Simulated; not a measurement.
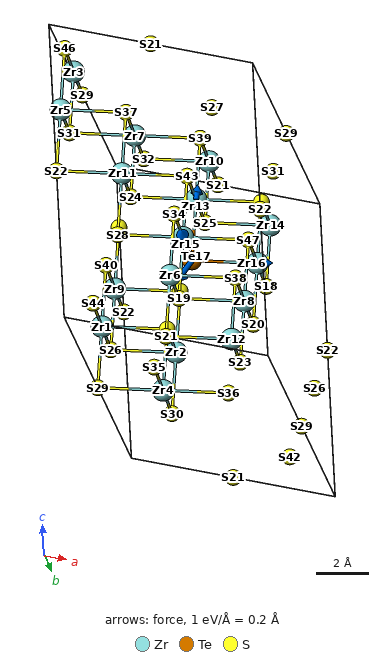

Starting geometry of a defect cell of composition Zr$_{16}$TeS$_{31}$ with the computed forces as blue arrows. A ball-and-stick model of the cell of the calculation (origin shifted), seen from a free direction.

Case: Te on a S site (d), charge +0, atoms relaxed at the host's cell.

Level of theory: DFT PBE, scalar-relativistic, plane waves, PAW. Settings: plane-wave cutoff 420 eV; k-point mesh 2 × 2 × 2; occupations gaussian; smearing width 0.01 eV; mesh shifted by (0.5, 0.5, 0.5); no spin polarisation; atoms relaxed in a fixed cell; force threshold 0.025 eV/Å; at most 45 steps.

Q: What follows when this structure is relaxed?

A: It isn't relaxed: the largest force vector, on the Te atom, is 6.10 eV/Å. The final displacements follow the starting forces only in part (cosine between the two patterns 0.83). The atom that moves furthest is the Te atom (0.48 Å along [−1 0 −1]). Largest moves by element: Te 0.48 Å, Zr 0.06 Å, S 0.03 Å. The cell doesn't change. Some distances before and after: Te–Zr 2.574 → 2.927 Å, S–Zr 2.574 → 2.548 Å, S–Zr 2.574 → 2.589 Å. Among the angles between lasting bonds that change: Zr–Te–Zr 91.4° → 80.2°, Te–Zr–S 180.0° → 172.3°, Te–Zr–S 91.4° → 85.4°. The energy falls by 1.556 eV per cell of the calculation in 5 geometry steps. The largest force component goes from 6.1 to 0.017 eV/Å. The run took 8.1 min on 4 threads of Arm Neoverse V1 (shared host), peak memory 4.3 GiB.
